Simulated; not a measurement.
## Single-point calculation, with input and output: Nb

Nb (I4/mmm, 1 atom in the cell), computed with DFT r2SCAN, scalar-relativistic, plane waves, PAW, no spin polarisation.

The structure derives from an entry of the Crystallography Open Database. It belongs to a series of runs on one base structure; here: strain -0.025 along x and y, -0.050 along z, atoms carried along.

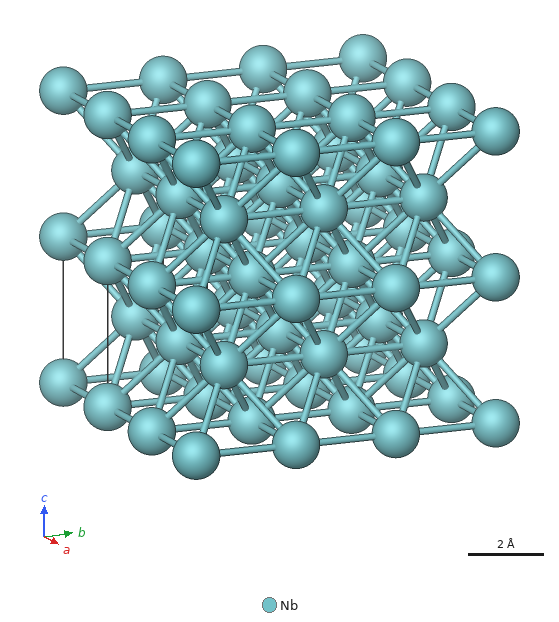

Figure 1. The structure (ball-and-stick view of the cell 2 times as large as that of the calculation, set on its symmetry axes, repeated 3 × 3 × 2, seen slightly off an axis). An atom can appear more than once, as a periodic image. Near neighbours in the periodic cell (some may lie outside the picture): Nb has 12 Nb at 2.88 to 2.92 Å.

Results in brief:

| quantity | value |
| --- | --- |
| outcome | converged |
| space group (tolerance 0.01 Å) | I4/mmm (139) |
| electrons treated | 13 |
| free energy | −4563.2329 eV |
| Fermi energy | 19.292 eV |
| gap on the k-point mesh | none (metallic) |
| pressure | 17.44 GPa |
| largest force (length of the vector) | under 0.001 eV/Å |
| hardware | 1 thread of Arm Neoverse V2, 24 GiB of memory available, shared host |
| wall time | 16 s |
| peak memory | 0.46 GiB |

Notes:

The cell is under a pressure of 17.4 GPa at this level, so it is not at its volume of zero pressure.

Input file:
```yaml
crystal:
  lattice:
    - [0.0, 2.062125, 2.00925]
    - [2.062125, 0.0, 2.00925]
    - [2.062125, 2.062125, 0.0]
  atoms:
    - { symbol: Nb, position: [0.0, 0.0, 0.0] }
basis:
  ecutwfc: 500
kpoints:
  mp_grid: { grid: [20, 20, 20] }
hamiltonian:
  xc: r2scan
scf:
  occupations: { method: gaussian, width: 0.15 }
output:
  forces: true
  stress: true
  eigenvalues: true
  write_density: true
  write_potential: true
  elf: true
  volumetric_format: npy
```

Launched with:
```bash
dft run input.yaml --threads 1 --pin off --max-ram 2560MiB --backend cpu --events-out ev --progress --plain --runs-dir out
```

What the program printed:
```
Engine: dft, aarch64-unknown-linux-gnu
Pseudopotentials: kind: paw
Pseudopotential: Nb, paw, valence charge 13, recommended cutoff 500 eV (meta_gga), Nb.paw
Functional definition: r2SCAN
  parameter k0 = 0.174
  parameter k1 = 0.065
  parameter a1 = 4.9479
  exchange = r2scan_x(k0 = k0, k1 = k1, a1 = a1)
  correlation = r2scan_c
Crystal: 1 atoms, lattice volume = 17.088 Å³
Basis set: ecut = 500 eV, 427 PW (Γ), exchange–correlation on 96×96×96 points (64 copies of the dense FFT grid, shifted against one another)
Bands: 11, of which v1, the nominal top of the filled ones, is band 7 counted from 1 (6 counted from 0)
Symmetry: 16 space group operations
Space group: I4/mmm (ITA 139), of the structure as read, at distance tolerance 2.6e-5 Å
k-points: 641 of 8000
Non-local potential: Nb, projectors of the file, l = 0: 3, l = 1: 2, l = 2: 2, l = 3: 1
PAW form: soft (Blöchl's): semilocal exchange-correlation on the pseudo side does not see the compensation charge
PAW frozen core: Nb, regenerated for the run's functional (the file was generated under x = pbe(κ = 0.804, μ = 0.2195149727645171), c = pbe(β = 0.06672455060314922))
PAW one-centre angular grid: Nb, 590 points (default); XC on 160 Gauss nodes
Initial density: superposition of atomic densities (neutral atoms: chi_scale 0, normalization atom), corrected by the library's trained network
Initial wavefunctions: pseudopotential atomic-orbital guess
Functional: x = r2scan, c = r2scan; τ floored in thin density (d = 2e-4 eV/Å³)
SCF iter   1: F=—  HF=-4563.229613 eV  |F-HF|=—  |Δ(HF+E_count)|=         —  Δρ=8.96e-3  dr2=8.59e-3  dr2_τ=1.35e-2  ethr=1.77e-3  ⟨swp⟩=5.0  Hψ=42519  notcnv=0
preconditioner: auto → none  [metal: Δε(μ)=0.005 eV  Ē_g=8.245 eV  σ=0.150 eV  W_gap=0.02  n_scr=0 (ndim 8)  ℏωp=20.1 eV  f_vac=0.000  D(μ)=1.25/eV (n_scr^D=14)]
SCF iter   2: F=—  HF=-4563.232250 eV  |F-HF|=—  |Δ(HF+E_count)|=   2.64e-3  Δρ=3.73e-3  dr2=6.54e-4  dr2_τ=3.77e-4  ethr=6.60e-5  ⟨swp⟩=2.5  Hψ=15677  notcnv=0
SCF iter   3: F=—  HF=-4563.232760 eV  |F-HF|=—  |Δ(HF+E_count)|=   5.10e-4  Δρ=1.38e-3  dr2=8.51e-5  dr2_τ=1.76e-5  ethr=5.03e-6  ⟨swp⟩=2.0  Hψ=9520  notcnv=0
SCF iter   4: F=—  HF=-4563.232863 eV  |F-HF|=—  |Δ(HF+E_count)|=   1.03e-4  Δρ=8.14e-5  dr2=4.34e-7  dr2_τ=5.25e-8  ethr=6.54e-7  ⟨swp⟩=3.0  Hψ=10994  notcnv=0
iter 5 did not close the SCF: its close was put off for the readings that it lacked (scf_convergence_deferred on its scf_iter line)
SCF iter   5: F=-4563.232863 eV  HF=-4563.232863 eV  |F-HF|=9.09e-11  |Δ(HF+E_count)|=   4.41e-7  Δρ=1.47e-5  dr2=1.80e-8  dr2_τ=1.24e-8  ethr=3.34e-9  ⟨swp⟩=2.0  Hψ=10686  notcnv=0
SCF iter   6: F=-4563.232863 eV  HF=-4563.232863 eV  |F-HF|=4.05e-10  |Δ(HF+E_count)|=   3.12e-9  Δρ=3.97e-6  dr2=1.24e-9  dr2_τ=2.49e-10  ethr=1.38e-10  ⟨swp⟩=5.2  Hψ=35874  notcnv=0
SCF 1 converged in 6 iterations: F = -4563.232863 eV  dr2 = 1.24e-9
  greatest PAW one-centre occupation: 1.000 electrons in one spin orbital (limit 2), on the Nb atom at site 0 (counted from 0), in its partial waves of l = 0
SCF converged after 6 iterations
Free energy (F): -4563.232863 eV
Harris-Foulkes:  -4563.232863 eV  (|F-HF|=4.05e-10)
Internal energy: -4563.218878 eV  (E = F + TS)
E sigma→0 (E₀):  -4563.225871 eV
Entropy (-TS):   -0.013985 eV (-13.985 meV/atom)
Fermi energy:    19.292352 eV
--- Per-component energies (eV) ---
  E_band       = -63.340785
  E_kinetic    = 397.065670
  E_local      = -660.288002  (includes V_loc(G=0)·N_el)
  E_nonlocal   = 119.715275
  E_hartree    = 205.975906
  E_xc         = -170.623748
  E_vxc        = -238.166432  (∫ρ·V_xc dr)
  E_paw        = -3090.457087  (= ΣΔE_a)
  E_vpaw       = -108.601702  (= ΣTr[D̂ρ^β])
  E_aug_tail   = 0.000004  (compensation charges beyond the density's cutoff)
  E_vtau       = 14.982124  (kinetic-family band-sum trace: ∫τ·v_τ [+ j·A + Jᵃ·Aᵃ] dr)
  E_ewald      = -1364.414465
  E_core_change = -0.192431  (= ΣΔE_core)
  E_smearing   = -0.013985  (= −TS)
  E_closure    = 0.000000  (closes the sum)
  Σ components = -4563.232863   (vs F -4563.232863, Δ=0.00e0)
--- Forces (eV/Å), atoms counted from 1 ---
  atom   1  Nb     0.00000000     0.00000000     0.00000000
  max |Σ_I F_I| component: 0.00e0 eV/Å
--- Stress (GPa, compression-positive) ---
       20.814681       0.000000       0.000000
        0.000000      20.814681      -0.000000
        0.000000      -0.000000      10.701240
  P = ⅓ Tr σ = 17.4435 GPa (174.435 kbar)
--- Band table (eV; the first three rows and the last of 641) ---
  k-point 0: bands = ["-37.2413", "-11.6654", "-11.6654", "-11.6597", "12.5215", "19.2293", "19.2293", "19.6008", "22.2748", "22.7685", "31.5033"]
  k-point 1: bands = ["-37.2339", "-11.7086", "-11.6715", "-11.6662", "12.6311", "19.1792", "19.2799", "19.6085", "22.2296", "22.7123", "31.7314"]
  k-point 2: bands = ["-37.2124", "-11.8382", "-11.6891", "-11.6796", "12.9471", "18.9838", "19.4145", "19.6988", "22.1240", "22.5716", "32.3578"]
  k-point 640: bands = ["-36.8097", "-13.2368", "-12.3031", "-12.3031", "14.4645", "15.2112", "23.9447", "24.7915", "25.3897", "25.3897", "31.6696"]
```

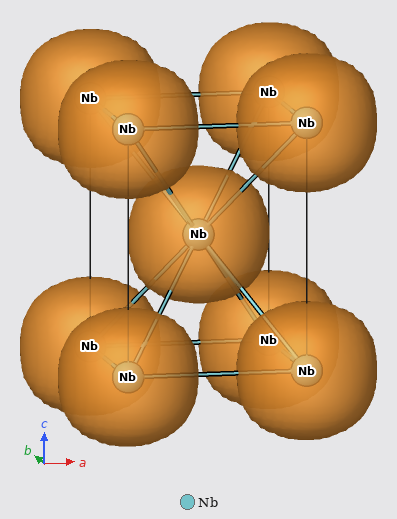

Figure 2. Isosurface of the valence electron density at 0.4 e/Å³ (orange), seen slightly off an axis. Sticks mark near contacts. The outline is the cell set on symmetry axes. At this value the density breaks into separate islands; it holds about 75 % of the electrons treated as valence (semicore included). It is pinched off along the Nb–Nb (2.88 Å) contacts. On the grid the lowest density along these lines, outside the cores, is 0.28 e/Å³ (Nb–Nb, 2.88 Å). In a PAW calculation such maps are meaningful between the atoms, not at the nuclei.

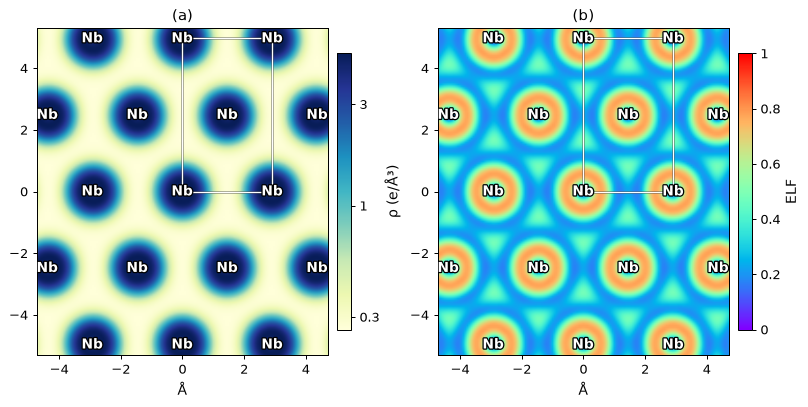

Figure 3. (a) valence charge density (pseudo); (b) ELF on the (011̄) plane of the conventional cell. Nb–Nb (2.88 Å): the density is about 0.28 e/Å³ at the midpoint; the ELF is about 0.25 at the midpoint (no shared electron pair). Away from the nuclei the density in this plane falls to 0.26 e/Å³ at its lowest. The strong features right at Nb lie inside the PAW spheres (semicore, d or f shells) and say nothing about bonding.

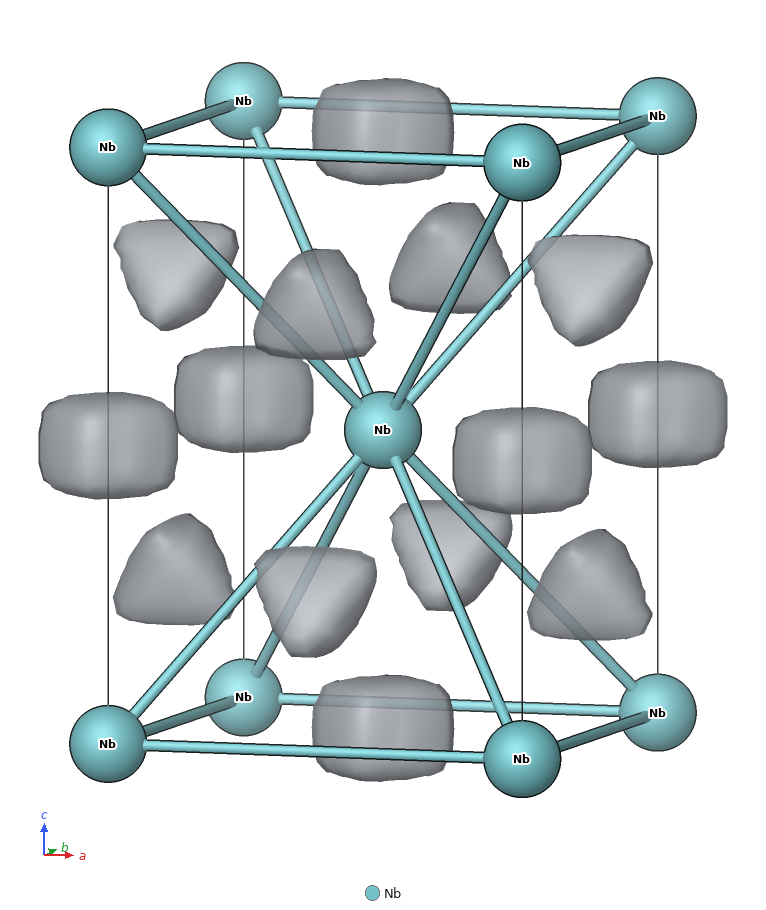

Figure 4. Isosurface of the ELF at 0.5 (grey), seen slightly off an axis. Only the valence region is drawn (cores and ρ < 0.01 e/Å³ removed). Sticks mark near contacts. The outline is the cell set on symmetry axes. Along the contacts the grid gives the following. Nb–Nb (2.88 Å): the ELF is about 0.25 at the midpoint (no shared electron pair).
